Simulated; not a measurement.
```
Ta Si
1.0
     6.19264    0.00000    0.00000
     0.00000    6.19264    0.00000
     0.00000    0.00000    5.08253
Ta Si
8 4
Cartesian
  2.0849 1.0114 2.5413
  5.1813 4.1077 0.0000
  2.0849 5.1813 0.0000
  5.1813 2.0849 2.5413
  1.0114 2.0849 0.0000
  4.1077 5.1813 2.5413
  4.1077 1.0114 0.0000
  1.0114 4.1077 2.5413
  0.0000 0.0000 1.2706
  3.0963 3.0963 3.8119
  0.0000 0.0000 3.8119
  3.0963 3.0963 1.2706
```

Space group I4/mcm; a cell that goes back to a database of computed crystals (as listed there, or changed since), not necessarily the ambient phase.

Theory: DFT PBE, scalar-relativistic, plane waves, PAW.

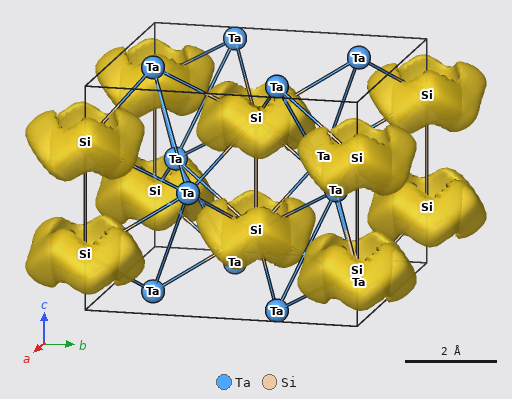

Ta$_{2}$Si. Isosurface of the ELF at 0.65 (yellow), seen slightly off an axis. Core shells and regions of very low density are left out. Sticks mark near contacts.

Where are the electrons localised?

At this value the surface marks out four regions wrapped around Si (the valence shell of each), counted in one cell of 12 atoms. Any copies at cell faces, edges or corners count once. Along the contacts the grid gives the following. Si–Si (2.54 Å): the ELF peaks at about 0.60 between the atoms. Ta–Si (2.64 Å): the ELF peaks at about 0.65 in the valence shell of Si, 0.9 Å from its nucleus, and is about 0.30 at the midpoint.

Does the calculation give a band gap?

It is gapless in this calculation (a metal or semimetal).

Time and hardware: a run of the PBE cell relaxation behind this (6 atoms in its input) needed 77 s of wall time on 2 threads of Arm Neoverse V1. Command: `dft run input.yaml --threads 2 --pin off --max-ram 5120MiB --backend cpu --events-out ev --progress --plain --runs-dir out`. The host was shared, so the time is rough. The program was a development build.
